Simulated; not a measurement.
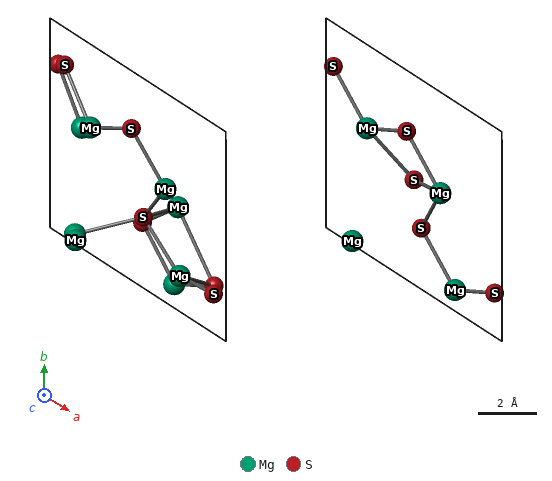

Two geometries of a defect cell of composition Mg$_{8}$S$_{7}$ (cell charge +2) (started half-way along a vacancy jump, in the symmetry of that start), drawn at one scale. One is the start of a relaxation, the other its converged end. The picture is a ball-and-stick view of the cell of the calculation (origin shifted), seen along the c axis.

Computed with DFT PBEsol, scalar-relativistic, plane waves, PAW. (plane-wave cutoff 420 eV; k-point mesh 4 × 4 × 4; occupations gaussian; smearing width 0.05 eV; no spin polarisation; atoms relaxed in a fixed cell; force threshold 0.02 eV/Å; at most 60 steps)

Question: Which one is relaxed?

Answer: The left one is the relaxed one. Over 14 accepted moves (15 points after the start) the energy falls by 14.832 eV per cell of the calculation. Largest force component: 33 eV/Å at the start, 0.019 eV/Å at the end. The line search rejected the trial step at point 13 of the run, counted from 0. An S atom moves most: 1.58 Å roughly along [0 −3 1]. Largest moves by element: S 1.58 Å, Mg 0.71 Å. The cell stays as it was. Near-neighbour distances that change, for instance: Mg–S 4.221 → 2.404 Å, Mg–S 2.629 → 3.658 Å, Mg–S 1.440 → 2.412 Å, Mg–S 3.962 → 3.019 Å. New near contacts form: Mg–S (3.19 → 2.46 Å), Mg–S (4.22 → 2.40 Å). Near contacts open: Mg–S (2.63 → 3.66 Å). Bond angles that change, for instance: Mg–S–Mg 108.0° → 128.1°, Mg–S–Mg 108.0° → 88.0°, Mg–S–Mg 110.9° → 93.3°. Cost: 7.9 min on 4 threads of Arm Neoverse V1 (shared host), peak memory 1.3 GiB.

Limits of the set-up: the periodic images lie only 7.6 Å apart, so the values are limited by the cell's size; the cell is charged, on a uniform background, and energies carry no finite-size correction.
